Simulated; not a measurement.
**Geometry relaxation, with input and output: B₄P₅ (charge +1)**

- system: B₄P₅ (defect cell, 9 atoms in the cell, total charge +1)
- method: DFT PBE, scalar-relativistic, plane waves, PAW, no spin polarisation

The structure derives from a Materials Project entry. It belongs to a series of runs on one base structure; here: P interstitial, charge +1, atoms relaxed at the host's cell. Figures and captions count atoms from 1; the log counts them from 0 in places.

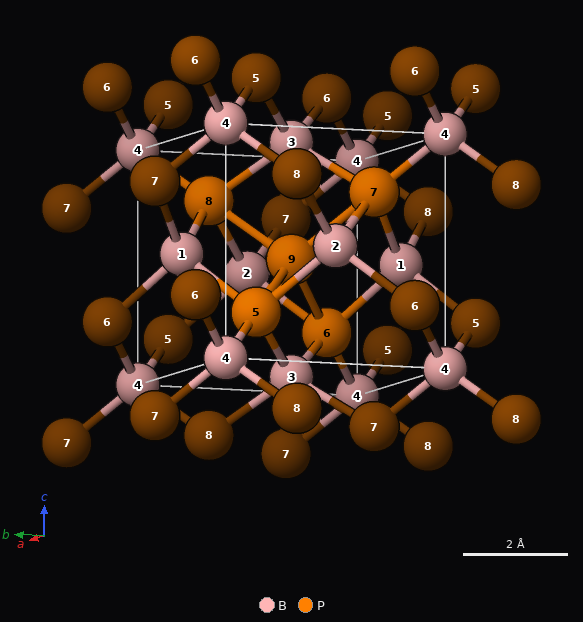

*The starting structure (ball-and-stick view of the cell of the calculation, seen at an oblique angle; neighbours outside the cell are drawn fainter; atoms are numbered from 1 in the order of the input).*

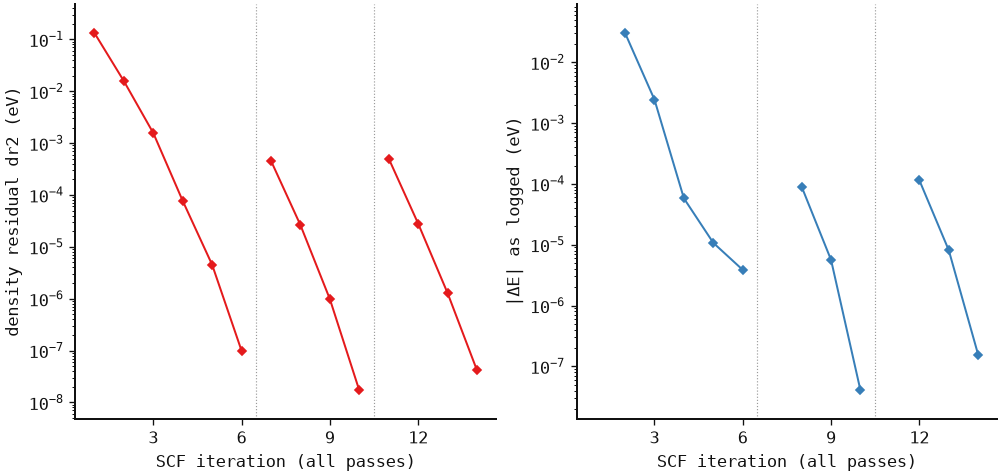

*Convergence of the self-consistent field: density residual dr2 and size of the energy change against the SCF iteration. The dotted lines part the SCF passes of the relaxation: geometry steps, rejected trials and re-solves on a re-selected basis.*

The passes take 6, 4 and 4 iterations.

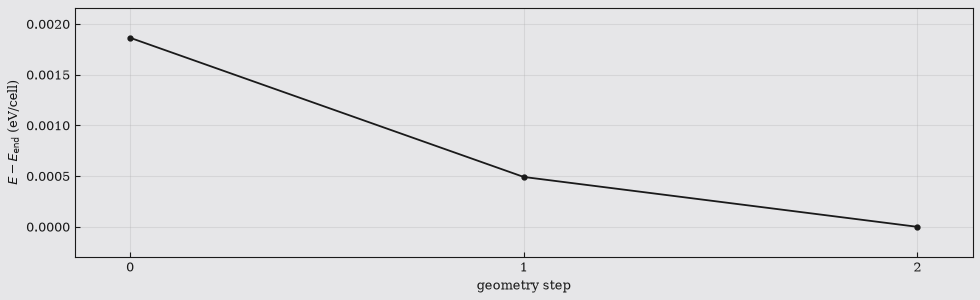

*Progress of the relaxation, step by step (the first geometry is step 0 here and step 1 in the log).*

The largest moves, 0.005 Å, are those of P5, P6, P7 and P8. B stays in place. The cell doesn't change. Among the contacts that change: P5–P9 2.117 → 2.112 Å, B4–P5 1.822 → 1.827 Å. After 2 geometry steps the energy has fallen by 1.9 meV per cell of the calculation. The largest force component goes from 0.11 to 0.00011 eV/Å. (Atoms are counted from 1 in the order of the input.)

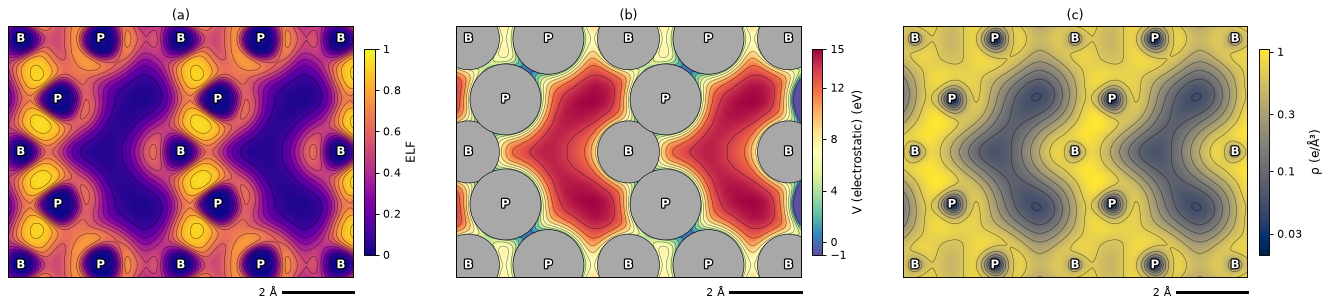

*(a) ELF; (b) electrostatic potential (local pseudopotential plus Hartree) felt by an electron; (c) valence charge density (pseudo) on the (110) plane of the calculation cell. Grey discs, where drawn, cover atomic cores.*

B–P (2.02 Å): ρ is about 0.78 e/Å³ halfway; the ELF peaks at about 0.90 between the atoms (a covalent bond). Away from the nuclei the density in this plane falls to 0.05 e/Å³ at its lowest. Outside the cores the potential energy rises away from the atoms and is highest about 1.8 Å from the nearest atoms; outside the discs it spans about 15 eV, and its zero is arbitrary. In a PAW calculation such maps are meaningful between the atoms, not at the nuclei.

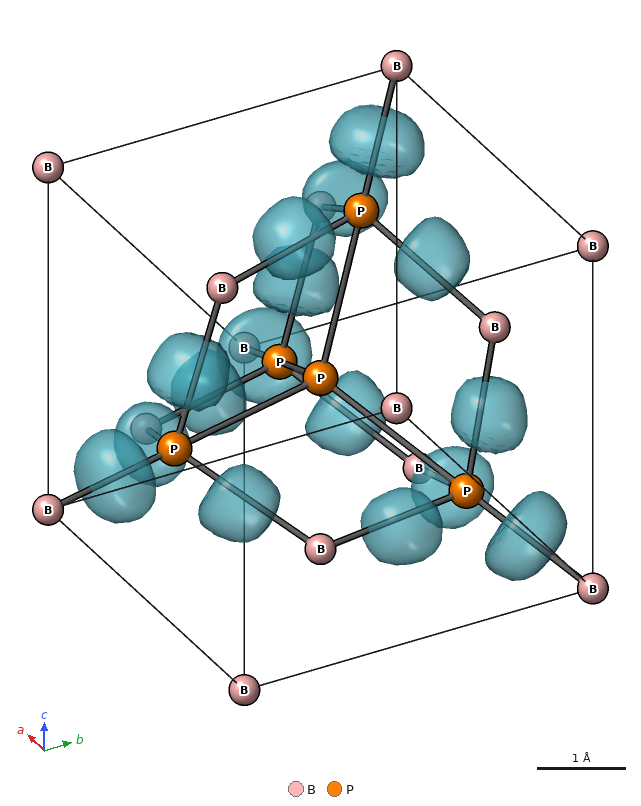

*Isosurface of the ELF at 0.8 (cyan), seen at an oblique angle. Only the valence region is drawn (cores and ρ < 0.01 e/Å³ removed). Sticks mark near contacts. The outline is the calculation cell.*

Profiles from the grid: B–P (1.83 Å): the ELF peaks at about 0.95 between the atoms (a shared electron pair). P–P (2.11 Å): the ELF peaks at about 0.75 between the atoms, which marks a shared electron pair.

The input and output of the run follow.

Input file
```yaml
crystal:
  lattice:
    - [0.0, 4.5481927936, 0.0]
    - [-4.5481927936, 0.0, 0.0]
    - [0.0, 0.0, 4.5481927936]
  atoms:
    - { symbol: B, position: [0.5, 1.0, 0.5] }
    - { symbol: B, position: [0.0, 0.5, 0.5] }
    - { symbol: B, position: [0.5, 0.5, 0.0] }
    - { symbol: B, position: [0.0, 1.0, 0.0] }
    - { symbol: P, position: [0.2313190895, 0.7686809105, 0.2313190895] }
    - { symbol: P, position: [0.7686809105, 0.2313190895, 0.2313190895] }
    - { symbol: P, position: [0.2313190895, 0.2313190895, 0.7686809105] }
    - { symbol: P, position: [0.7686809105, 0.7686809105, 0.7686809105] }
    - { symbol: P, position: [0.5, 0.5, 0.5] }
  host:
    lattice:
      - [0.0, 2.2740963968, 2.2740963968]
      - [2.2740963968, 0.0, 2.2740963968]
      - [2.2740963968, 2.2740963968, 0.0]
    atoms:
      - { symbol: B, position: [0.0, 0.0, 0.0] }
      - { symbol: P, position: [0.25, 0.25, 0.25] }
total_charge: 1
basis:
  ecutwfc: 420
  xc_grid: 2
kpoints:
  mp_grid: { grid: [3, 3, 3], shift: [0.0, 0.0, 0.0] }
hamiltonian:
  xc: pbe
scf:
  occupations: { method: gaussian, width: 0.01 }
output:
  forces: true
  stress: false
  eigenvalues: true
  charged_corrections:
    defect_position: [0.5, 0.5, 0.5]
    epsilon: [[9.2563, 0.0, 0.0], [0.0, 9.2563, 0.0], [0.0, 0.0, 9.2563]]
  write_density: true
  write_potential: true
  elf: true
  volumetric_format: npy
relax:
  adjacent_minimum: "off"
  f_tol: 0.025
  max_steps: 45
```

Command:
```bash
dft run input.yaml --threads 4 --pin off --max-ram 10240MiB --backend cpu --events-out ev --progress --plain --runs-dir out
```

Log
```
Engine: dft, aarch64-unknown-linux-gnu
Pseudopotentials: kind: paw
Pseudopotential: B, paw, valence charge 3, recommended cutoff 420 eV (normal), B.paw
Pseudopotential: P, paw, valence charge 5, recommended cutoff 420 eV (normal), P.paw
Functional definition: PBE
  parameter kappa = 0.804
  parameter beta = 0.06672455060314922
  exchange = pbe_x(kappa = kappa, mu = beta*pi^2/3)
  correlation = pbe_c(beta = beta)
Crystal: 9 atoms, lattice volume = 94.084 Å³
Basis set: ecut = 420 eV, 1839 PW (Γ), exchange–correlation on 64×64×64 points (8 copies of the dense FFT grid, shifted against one another)
Bands: 27, of which v1, the nominal top of the filled ones, is band 18 counted from 1 (17 counted from 0)
Symmetry: 24 space group operations
Space group: P-43m (ITA 215), of the structure as read, at distance tolerance 4.5e-5 Å
k-points: 4 of 27 (time reversal used)
Non-local potential: B, projectors of the file, l = 0: 2, l = 1: 2, l = 2: 1
Non-local potential: P, projectors of the file, l = 0: 2, l = 1: 2, l = 2: 2
PAW form: soft (Blöchl's): semilocal exchange-correlation on the pseudo side does not see the compensation charge
PAW one-centre angular grid: B, 110 points (default); XC on 64 Gauss nodes
PAW one-centre angular grid: P, 110 points (default); XC on 64 Gauss nodes
Initial density: superposition of atomic densities (neutral atoms scaled as one to the charged cell's electrons: chi_scale 0, normalization atom), corrected by the library's trained network
Initial wavefunctions: pseudopotential atomic-orbital guess
Functional: x = pbe(κ = 0.804, μ = 0.2195149727645171), c = pbe(β = 0.06672455060314922)
SCF iter   1: F=—  HF=-4407.977543 eV  |F-HF|=—  |Δ(HF+E_count)|=         —  Δρ=8.78e-3  dr2=1.33e-1  ethr=1.77e-3  ⟨swp⟩=7.2  Hψ=622  notcnv=0
preconditioner: auto → Resta (q_TF=auto, 2.325 Å⁻¹)  ε∞=5.6  [insulator: Δε(μ)=0.199 eV  Ē_g=10.662 eV  σ=0.010 eV  W_gap=0.62  n_scr=18 (ndim 8)  ℏωp=23.0 eV  f_vac=0.000  D(μ)=63.56/eV (n_scr^D=2108)  ε∞_Penn≈5.6]
SCF iter   2: F=—  HF=-4407.947352 eV  |F-HF|=—  |Δ(HF+E_count)|=   3.02e-2  Δρ=4.03e-3  dr2=1.57e-2  ethr=3.69e-4  ⟨swp⟩=2.0  Hψ=173  notcnv=0  defer=5
SCF iter   3: F=—  HF=-4407.944927 eV  |F-HF|=—  |Δ(HF+E_count)|=   2.42e-3  Δρ=1.37e-3  dr2=1.56e-3  ethr=4.37e-5  ⟨swp⟩=2.8  Hψ=196  notcnv=0  defer=5
SCF iter   4: F=—  HF=-4407.944985 eV  |F-HF|=—  |Δ(HF+E_count)|=   5.77e-5  Δρ=2.47e-4  dr2=7.67e-5  ethr=4.33e-6  ⟨swp⟩=3.0  Hψ=187  notcnv=0  defer=5
iter 5 did not close the SCF: its close was put off for the readings that it lacked (scf_convergence_deferred on its scf_iter line)
SCF iter   5: F=-4407.944999 eV  HF=-4407.944995 eV  |F-HF|=3.41e-6  |Δ(HF+E_count)|=   1.07e-5  Δρ=7.54e-5  dr2=4.49e-6  ethr=2.13e-7  ⟨swp⟩=2.5  Hψ=158  notcnv=0  defer=5
SCF iter   6: F=-4407.944999 eV  HF=-4407.944999 eV  |F-HF|=8.31e-8  |Δ(HF+E_count)|=   3.85e-6  Δρ=1.13e-5  dr2=9.85e-8  ethr=1.25e-8  ⟨swp⟩=14.0  Hψ=872  notcnv=0
SCF 1 converged in 6 iterations: F = -4407.944999 eV  dr2 = 9.85e-8
  greatest PAW one-centre occupation: 0.829 electrons in one spin orbital (limit 2), on the P atom at site 8 (counted from 0), in its partial waves of l = 0
relax step   1: F+E_penalty+E_count = -4407.94499920 eV  Δ(F+E_penalty+E_count) = +0.000e0 eV  max|allowed force component| = 1.078e-1 eV/Å  Δτ_max = 0.0000 Å  (6 SCF iters, dr2 threshold 1.56e-5 eV, accepted)
Initial density: handed on by an earlier stage of this run
Initial wavefunctions: those handed on with the density
iter 1 solved again at ethr=1.36e-6 eV; its pass at ethr=3.10e-3 eV (dr2=4.89e-4 eV) is discarded
SCF iter   1: F=—  HF=-4407.946468 eV  |F-HF|=—  |Δ(HF+E_count)|=         —  Δρ=4.85e-4  dr2=4.55e-4  ethr=1.36e-6  ⟨swp⟩=2.2  Hψ=361  notcnv=0  defer=5
preconditioner: auto → Resta (q_TF=auto, 2.325 Å⁻¹)  ε∞=5.6  [insulator: Δε(μ)=0.199 eV  Ē_g=10.659 eV  σ=0.010 eV  W_gap=0.62  n_scr=18 (ndim 8)  ℏωp=23.0 eV  f_vac=0.000  D(μ)=63.56/eV (n_scr^D=2108)  ε∞_Penn≈5.6]
SCF iter   2: F=—  HF=-4407.946378 eV  |F-HF|=—  |Δ(HF+E_count)|=   9.01e-5  Δρ=1.60e-4  dr2=2.62e-5  ethr=1.26e-6  ⟨swp⟩=2.5  Hψ=141  notcnv=0  defer=5
SCF iter   3: F=—  HF=-4407.946372 eV  |F-HF|=—  |Δ(HF+E_count)|=   5.62e-6  Δρ=4.48e-5  dr2=9.79e-7  ethr=7.28e-8  ⟨swp⟩=2.2  Hψ=148  notcnv=0  defer=5
SCF iter   4: F=-4407.946372 eV  HF=-4407.946372 eV  |F-HF|=7.69e-10  |Δ(HF+E_count)|=   4.02e-8  Δρ=4.37e-6  dr2=1.70e-8  ethr=2.02e-9  ⟨swp⟩=14.2  Hψ=825  notcnv=0
SCF 2 converged in 4 iterations: F = -4407.946372 eV  dr2 = 1.70e-8
relax step   2: F+E_penalty+E_count = -4407.94637201 eV  Δ(F+E_penalty+E_count) = -1.373e-3 eV  max|allowed force component| = 5.532e-2 eV/Å  Δτ_max = 0.0024 Å  (4 SCF iters, dr2 threshold 7.26e-7 eV, accepted)
SCF iter   1: F=—  HF=-4407.946970 eV  |F-HF|=—  |Δ(HF+E_count)|=         —  Δρ=5.15e-4  dr2=5.03e-4  ethr=1.41e-5  ⟨swp⟩=3.0  Hψ=301  notcnv=0  defer=5
preconditioner: auto → Resta (q_TF=auto, 2.325 Å⁻¹)  ε∞=5.6  [insulator: Δε(μ)=0.201 eV  Ē_g=10.662 eV  σ=0.010 eV  W_gap=0.62  n_scr=18 (ndim 8)  ℏωp=23.0 eV  f_vac=0.000  D(μ)=63.56/eV (n_scr^D=2108)  ε∞_Penn≈5.6]
SCF iter   2: F=—  HF=-4407.946856 eV  |F-HF|=—  |Δ(HF+E_count)|=   1.15e-4  Δρ=1.68e-4  dr2=2.80e-5  ethr=1.40e-6  ⟨swp⟩=2.0  Hψ=145  notcnv=0  defer=5
SCF iter   3: F=—  HF=-4407.946864 eV  |F-HF|=—  |Δ(HF+E_count)|=   8.12e-6  Δρ=5.00e-5  dr2=1.28e-6  ethr=7.77e-8  ⟨swp⟩=2.0  Hψ=138  notcnv=0  defer=5
SCF iter   4: F=-4407.946864 eV  HF=-4407.946864 eV  |F-HF|=2.83e-8  |Δ(HF+E_count)|=   1.55e-7  Δρ=4.66e-6  dr2=4.14e-8  ethr=2.78e-10  ⟨swp⟩=14.2  Hψ=838  notcnv=0
SCF 3 converged in 4 iterations: F = -4407.946864 eV  dr2 = 4.14e-8
relax step   3: F+E_penalty+E_count = -4407.94686363 eV  Δ(F+E_penalty+E_count) = -4.916e-4 eV  max|allowed force component| = 1.076e-4 eV/Å  Δτ_max = 0.0026 Å  (4 SCF iters, accepted)
SCF converged after 4 iterations
Free energy (F): -4407.946864 eV
Harris-Foulkes:  -4407.946864 eV  (|F-HF|=2.83e-8)
Internal energy: -4407.943686 eV  (E = F + TS)
E sigma→0 (E₀):  -4407.945275 eV
Entropy (-TS):   -0.003178 eV (-0.353 meV/atom)
Fermi energy:    12.638898 eV
--- Per-component energies (eV) ---
  E_band       = 154.480200
  E_kinetic    = 565.029215
  E_local      = -264.181358  (includes V_loc(G=0)·N_el)
  E_nonlocal   = 211.769653
  E_hartree    = 75.021471
  E_xc         = -438.489392
  E_vxc        = -460.247621  (∫ρ·V_xc dr)
  E_paw        = -3160.639832  (= ΣΔE_a)
  E_vpaw       = -47.932259  (= ΣTr[D̂ρ^β])
  E_aug_tail   = 0.000007  (compensation charges beyond the density's cutoff)
  E_ewald      = -1396.453450
  E_smearing   = -0.003178  (= −TS)
  E_closure    = -0.000000  (closes the sum)
  E_deformation_potential = 18.722601  (in the stress; not in F)
  Σ components = -4407.946864   (vs F -4407.946864, Δ=0.00e0)
--- Forces (eV/Å), atoms counted from 1 ---
  atom   1  B     -0.00000000    -0.00000000     0.00000000
  atom   2  B     -0.00000000    -0.00000000    -0.00000000
  atom   3  B     -0.00000000    -0.00000000     0.00000000
  atom   4  B      0.00000000     0.00000000    -0.00000000
  atom   5  P     -0.00010755    -0.00010755    -0.00010755
  atom   6  P      0.00010755     0.00010755    -0.00010755
  atom   7  P      0.00010755    -0.00010755     0.00010755
  atom   8  P     -0.00010755     0.00010755     0.00010755
  atom   9  P     -0.00000000    -0.00000000     0.00000000
  max |Σ_I F_I| component: 5.44e-16 eV/Å
--- Charged-cell corrections in eV (Makov–Payne, q = +1.000 e, ε = 9.256) ---
  F (periodic)     = -4407.946864  (uncorrected; the corrections below are reported, never added to it)
  E_corr1          = +0.485233  (monopole, q²α_M/2εL)
  F Makov-Payne    = -4407.461631  (F + E_corr1; no measured alignment; for a localised charge, not one spread in a band: unchecked)
  no potential alignment in this run, which stands beside a crystal: run the host's input off dft write-host-input, and read the two finished runs by dft place-levels (neither reads a slab, a wire or a sheet, whose cell leaves a vacuum)
--- Band table (eV) ---
  k-point 0: bands = ["-6.1756", "-0.7125", "-0.7125", "-0.7125", "-0.6823", "2.3613", "2.3613", "4.7156", "4.7156", "4.7156", "6.8371", "7.1033", "7.1033", "7.1033", "10.1512", "10.1512", "10.1512", "11.6778", "11.6778", "11.6778", "11.8630", "11.8630", "12.9894", "12.9894", "12.9894", "17.5549", "19.6407"]
  k-point 1: bands = ["-5.6675", "-3.1000", "-0.5105", "-0.5105", "0.8248", "2.7213", "2.7427", "4.2200", "4.2200", "4.8429", "5.7953", "6.9843", "6.9843", "8.4672", "8.5597", "8.5597", "9.1077", "11.4715", "12.1234", "13.4889", "14.0759", "14.0759", "14.5006", "15.4961", "15.6456", "15.6456", "17.8090"]
  k-point 2: bands = ["-5.2120", "-2.8321", "-2.1125", "-1.0764", "1.6416", "2.4944", "3.4641", "4.1752", "4.5282", "4.9878", "5.9736", "6.3954", "6.8375", "6.9490", "7.8385", "9.7283", "10.2677", "12.9994", "13.2017", "13.4373", "14.5157", "14.6519", "15.3349", "15.3532", "15.9614", "16.3242", "17.8194"]
  k-point 3: bands = ["-4.8179", "-2.5546", "-1.8041", "-1.8041", "0.1379", "2.1867", "2.1867", "3.4177", "5.4551", "6.3744", "6.3744", "7.5491", "7.5491", "8.6311", "9.0659", "9.0659", "10.0226", "12.6366", "12.6366", "12.8373", "13.7617", "13.7617", "15.3187", "15.9624", "15.9624", "16.9696", "16.9696"]
--- Relaxed structure (3 steps of the walk, 3 accepted, 0 SCFs on fresh bases) ---
  F+E_penalty+E_count = -4407.94686363 eV   max|allowed force component| = 1.076e-4 eV/Å
  atoms:
    - { symbol: B, position: [0.5, 1.0, 0.5] }
    - { symbol: B, position: [2.117247478050307e-35, 0.5, 0.5] }
    - { symbol: B, position: [0.5, 0.5, 1.5892058255330795e-20] }
    - { symbol: B, position: [-1.2703484868301841e-34, 1.0, 1.5892058255330768e-20] }
    - { symbol: P, position: [0.23195315787098408, 0.768046842129016, 0.23195315787098408] }
    - { symbol: P, position: [0.768046842129016, 0.23195315787098408, 0.23195315787098408] }
    - { symbol: P, position: [0.23195315787098408, 0.23195315787098408, 0.768046842129016] }
    - { symbol: P, position: [0.768046842129016, 0.768046842129016, 0.768046842129016] }
    - { symbol: P, position: [0.5, 0.5, 0.5] }
```

Trajectory as extended XYZ (Å, eV, eV/Å), 3 frames, from step=1 to step=3
```
9
Lattice="0.0000 4.5482 0.0000 -4.5482 0.0000 0.0000 0.0000 0.0000 4.5482" Properties=species:S:1:pos:R:3:forces:R:3 step=1 energy=-4407.94500
B    -4.5482    2.2741    2.2741    0.0000   0.0000   0.0000
B    -2.2741    0.0000    2.2741    0.0000   0.0000   0.0000
B    -2.2741    2.2741    0.0000    0.0000   0.0000   0.0000
B    -4.5482    0.0000    0.0000    0.0000   0.0000   0.0000
P    -3.4961    1.0521    1.0521    0.1078   0.1078   0.1078
P    -1.0521    3.4961    1.0521   -0.1078  -0.1078   0.1078
P    -1.0521    1.0521    3.4961   -0.1078   0.1078  -0.1078
P    -3.4961    3.4961    3.4961    0.1078  -0.1078  -0.1078
P    -2.2741    2.2741    2.2741    0.0000   0.0000   0.0000
9
Lattice="0.0000 4.5482 0.0000 -4.5482 0.0000 0.0000 0.0000 0.0000 4.5482" Properties=species:S:1:pos:R:3:forces:R:3 step=2 energy=-4407.94637
B    -4.5482    2.2741    2.2741    0.0000   0.0000   0.0000
B    -2.2741    0.0000    2.2741    0.0000   0.0000   0.0000
B    -2.2741    2.2741    0.0000    0.0000   0.0000   0.0000
B    -4.5482    0.0000    0.0000    0.0000   0.0000   0.0000
P    -3.4947    1.0535    1.0535    0.0553   0.0553   0.0553
P    -1.0535    3.4947    1.0535   -0.0553  -0.0553   0.0553
P    -1.0535    1.0535    3.4947   -0.0553   0.0553  -0.0553
P    -3.4947    3.4947    3.4947    0.0553  -0.0553  -0.0553
P    -2.2741    2.2741    2.2741    0.0000   0.0000   0.0000
9
Lattice="0.0000 4.5482 0.0000 -4.5482 0.0000 0.0000 0.0000 0.0000 4.5482" Properties=species:S:1:pos:R:3:forces:R:3 step=3 energy=-4407.94686
B    -4.5482    2.2741    2.2741    0.0000   0.0000   0.0000
B    -2.2741    0.0000    2.2741    0.0000   0.0000   0.0000
B    -2.2741    2.2741    0.0000    0.0000   0.0000   0.0000
B    -4.5482    0.0000    0.0000    0.0000   0.0000   0.0000
P    -3.4932    1.0550    1.0550   -0.0001  -0.0001  -0.0001
P    -1.0550    3.4932    1.0550    0.0001   0.0001  -0.0001
P    -1.0550    1.0550    3.4932    0.0001  -0.0001   0.0001
P    -3.4932    3.4932    3.4932   -0.0001   0.0001   0.0001
P    -2.2741    2.2741    2.2741    0.0000   0.0000   0.0000
```

Summary

| quantity | value |
| --- | --- |
| outcome | converged |
| electrons treated | 36 |
| free energy | −4407.9469 eV |
| Fermi energy | 12.639 eV |
| gap on the k-point mesh | none (metallic) |
| final volume | 94.08 Å³ |
| largest force (length of the vector) at the end | under 0.001 eV/Å |
| hardware | 4 threads of Arm Neoverse V2, 24 GiB of memory available, shared host |
| wall time | 1.2 s (CPU time 3.8 s) |
| peak memory | 0.33 GiB |
